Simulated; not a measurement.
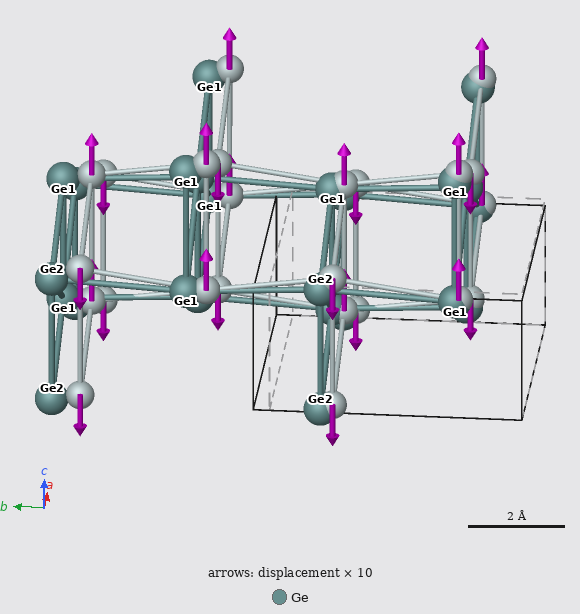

A symmetric starting cell of Ge, drawn pale, and a changed version of it, drawn solid. The purple arrows show how the atoms are displaced (without the part that the change of the cell carries along), magnified 10 times. Besides, the cell is strained by +6.4 % along b, +0.1 % along a, −5.2 % along c (volume +1.0 %). A ball-and-stick model of the conventional cell (2 times the calculation's cell), repeated 1 × 2 × 2 with one cell outlined, seen from a free direction. Lengths and directions refer to the drawn axes.

Method: DFT PBEsol, scalar-relativistic, plane waves, PAW. Set-up: plane-wave cutoff 420 eV; k-point mesh 16 × 16 × 16; occupations gaussian; smearing width 0.1 eV; no spin polarisation.

**Describe the displacements and the computed response.**

Atoms are displaced by 0.09 Å relative to the cell: Ge1 0.09 Å along +c. No relaxation follows. The starting cell wasn't computed here and needn't be at equilibrium, so pressure and forces aren't due to the change alone. Some distances before and after: Ge–Ge 3.080 → 2.926 Å, Ge–Ge 2.874 → 2.724 Å, Ge–Ge 2.676 → 2.826 Å, Ge–Ge 2.715 → 2.773 Å. The space group stays Imma (No. 74). The pressure is −2.1 GPa (not all of it need come from the change, since the unchanged cell can be under pressure at this level too). The principal stresses (compression positive) are 3.1 GPa along c, 0.5 GPa along a, −9.8 GPa along b. The forces stay under 0.01 eV/Å.

Timing: the PBEsol single point behind this (2 atoms in its input) needed 10 s (wall time) on one thread (processor not recorded). The program was a development build.
